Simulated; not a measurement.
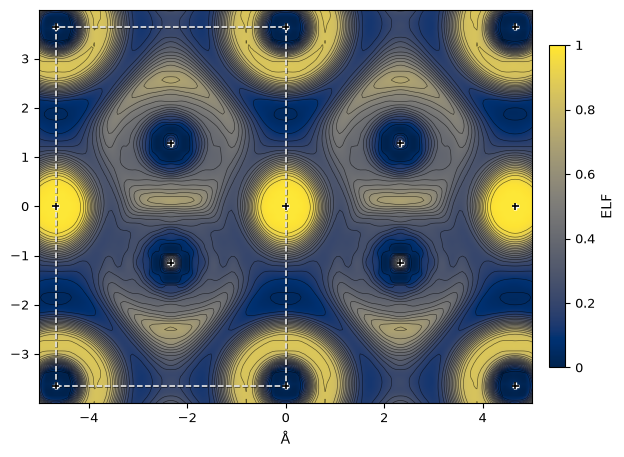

The electron localisation function on a plane through atoms (crosses mark nuclei in the plane).

All numbers below come from DFT PBEsol, scalar-relativistic, plane waves, PAW.

Candidates:
A. SnPt, a = 4.10 Å, b = 4.10 Å, c = 5.55 Å, α = 90.00°, β = 90.00°, γ = 120.00°. Space group P6₃/mmc; changed on purpose from its base cell (uniaxial strain along c, a, b and atoms relaxed: +2.0 %).
B. BaGaGeH, a = 4.66 Å, b = 4.66 Å, c = 7.29 Å, α = 90.00°, β = 90.00°, γ = 90.00°. Space group P4/nmm; started from the LaNiPO_129 prototype, which need not be the ambient phase.

Question: Which system is this?

Answer: Candidate B: BaGaGeH on the (010) plane of the conventional cell, which holds Ba, Ga, Ge and H. Ga–Ge (2.42 Å): the ELF peaks at about 0.70 between the atoms. Ga–H (2.60 Å): the ELF climbs to about 1 towards the hydrogen.

Of two timed runs behind this (PBEsol cell relaxation; inputs of 4 to 8 atoms), the shorter needed 2.7 min of wall time and the longer 4.1 min, on one thread of Arm Neoverse V1. The hosts were shared with other jobs. The program was a development build.
